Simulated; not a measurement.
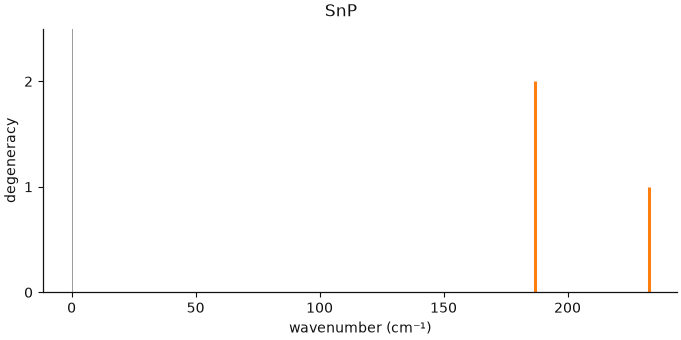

Zone-centre optical phonon frequencies (the three acoustic modes are left out) for SnP, space group I4mm (No. 107).

No frequency is imaginary, so the structure is stable to these displacements (zone-boundary modes weren't tested here). The highest mode lies at 232.7 cm⁻¹. The optical modes lie at 186.9 (×2), 232.7 cm⁻¹.

Calculation: harmonic phonon frequencies at the zone centre with atoms at rest in the given cell, without the long-range term of polar modes, the three translations left out, imaginary frequencies are negative; plane waves with PAW datasets, Γ-centred k mesh. Level: PBE, no spin polarisation.

- wave cutoff: 420 eV
- k mesh: 20×20×20
- occupations: Fermi–Dirac
- smearing width: 0.15 eV
- pressure: 0 GPa
- phonon method: linear response

Structure:
```yaml
crystal:
  lattice:
    - [-1.93414, 1.93414, 3.05139]
    - [1.93414, -1.93414, 3.05139]
    - [1.93414, 1.93414, -3.05139]
  atoms:
    - { symbol: Sn, position: [0.99806, 0.99806, 0.00000] }
    - { symbol: P, position: [0.42994, 0.42994, 0.00000] }
```

Caveats: metal sensitive to the k mesh.

Time and hardware: the PBE phonon run behind this took 9.7 min on one thread of Intel Xeon at 2.7 GHz, with a peak memory of 2 GiB. Command: `dft run input.yaml --threads 1 --pin off --max-ram 2560MiB --backend cpu --events-out ev --progress --plain --runs-dir out`. The host was shared with other jobs. The program was a development build.
